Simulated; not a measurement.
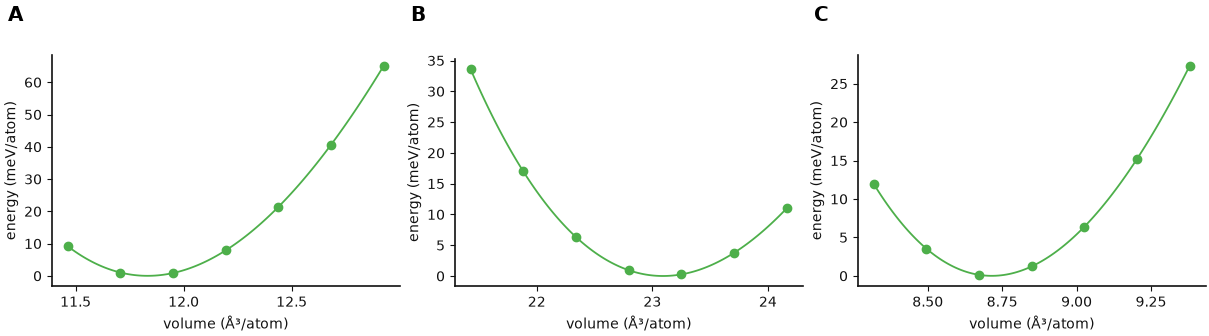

Each panel shows the energy against volume for one of these solids: BeCo, Pm-3m (No. 221); MnV, Pm-3m (No. 221); NiTe₂, P-3m1 (No. 164).

Method: all-electron LAPW DFT, collinear spins; energies at scaled volumes of the given cell, shape and fractions fixed, counted from the fit's minimum, third-order Birch-Murnaghan fit. Level: PBE, collinear spin.

**Which panel belongs to which solid?**

A is MnV (energy from 0.87 meV/atom to 65.11 meV/atom, V0 11.83 Å³/atom, B0 241 GPa); B is NiTe₂ (energy from 0.26 meV/atom to 33.59 meV/atom, V0 23.09 Å³/atom, B0 77.5 GPa); C is BeCo (energy from 0.13 meV/atom to 27.32 meV/atom, V0 8.715 Å³/atom, B0 196 GPa).

For MnV, limits of the calculation: the program warns: seeded moment not kept.

For NiTe₂, limits of the calculation: the program warns: seeded moment not kept; shape and atomic fractions are frozen while scaling, which makes layered, chain and framework solids too stiff.

Timing: 3 timed runs behind this (PBE equation of state; inputs of 2 to 3 atoms) needed 79 s to 9 min of wall time each, on 2 to 4 threads of various AMD EPYC and Intel Xeon processors. The hosts were shared, so the times are rough. The program was a development build.
